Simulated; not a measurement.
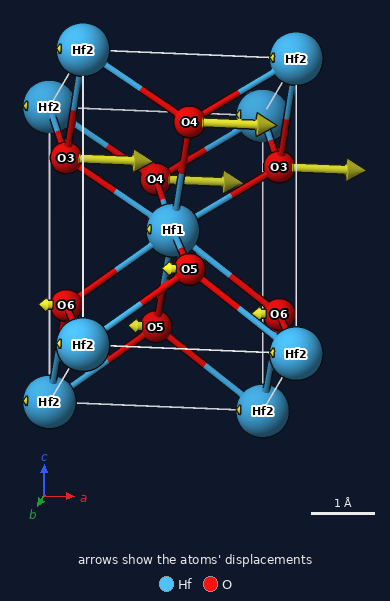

Normal modes of crystalline HfO₂ relaxed at 35 GPa, space group P4₂/nmc (No. 137), at the zone centre. The optical levels lie at 129 (×2), 175, 278 (×2), 281, 359, 469 (×2), 601 (×2), 682, 722 (×2), 777 cm⁻¹. One mode is drawn. The yellow arrows give the relative displacements of the atoms. Style: ball-and-stick. Shown: the cell of the calculation, from a free direction.

Level of theory: DFT PBEsol, scalar-relativistic, plane waves, PAW. Settings: plane-wave cutoff 420 eV; k-point mesh 8 × 8 × 6; occupations fixed; target pressure 35 GPa; no spin polarisation.

Frequencies are those without the non-analytic (LO–TO) term.

**To which level does it belong?**

The level at 469 cm⁻¹. This is the E_u mode (doubly degenerate; one member of the set is drawn), optical level 6 of 10, counted from below, infrared-active by symmetry. All motion is along a; it stretches short Hf–O bonds (2.05 Å); the kinetic energy is shared as O 95 %, Hf 5 %. Its infrared intensity is 46 (D/Å)²/amu for the set.

Cost: the PBEsol phonon run behind this took 5.9 min on one thread of Intel Xeon 6975P-C (Granite Rapids), with a peak memory of 2.1 GiB. The command was `dft run input.yaml --threads 1 --pin off --max-ram 3072MiB --backend cpu --events-out ev --progress --plain --runs-dir out`. The host was shared, and the program was a development build.
